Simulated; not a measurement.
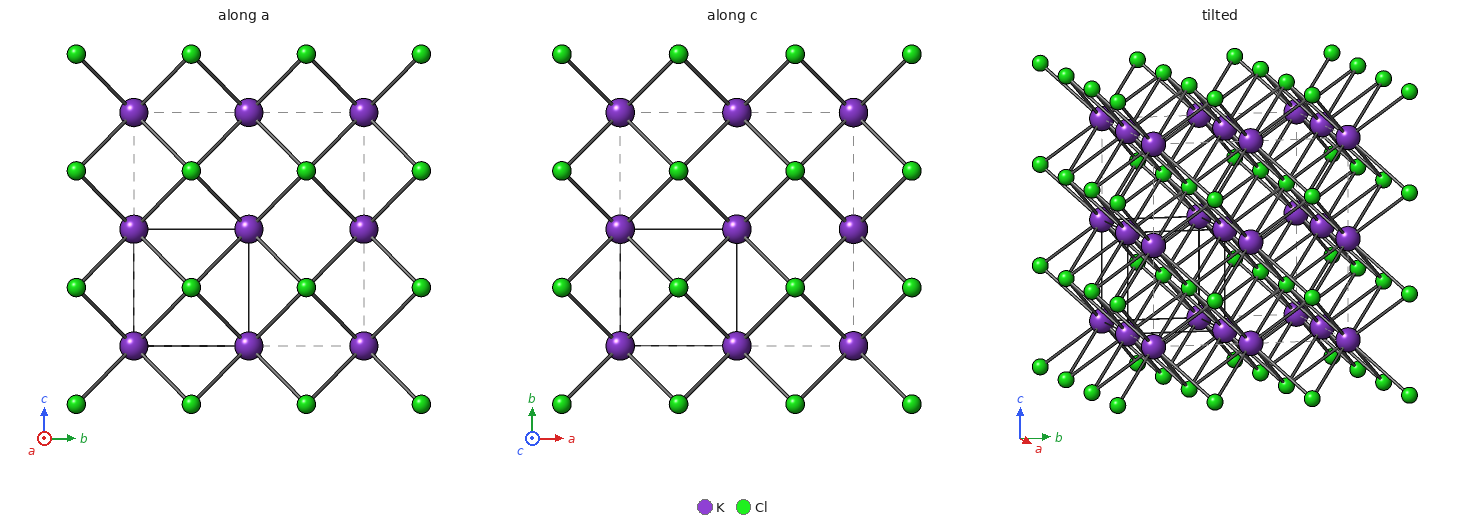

Ball-and-stick drawing of the structure, looking along the a axis, along the c axis and slightly off an axis. Shown are 2×2×2 repeats of the unit cell, one of them outlined in solid lines. Some neighbours outside the box are added.

State composition, symmetry and coordination.

- This is KCl.
- Strictly the space group is P4/mmm (No. 123, within 0.01 Å). It is a distorted form of a primitive cubic structure, space group Pm-3m (No. 221) within 0.25 Å: caesium chloride (CsCl, B2) type.
- In the cell are 1 K, 1 Cl, which makes 1 formula unit.
- K sits among eight Cl in a cubic arrangement. Around each Cl lie eight K in a cubic arrangement.
- The bonds build a three-dimensional framework.

The initial geometry was a structure listed in the Materials Project. The cell was then strained or its atoms displaced on purpose. It was the input of a calculation with the program.

Timing: the PBE single point behind this (2 atoms in its input) needed 1.2 s (wall time) on one thread (processor not recorded). The program was a development build.
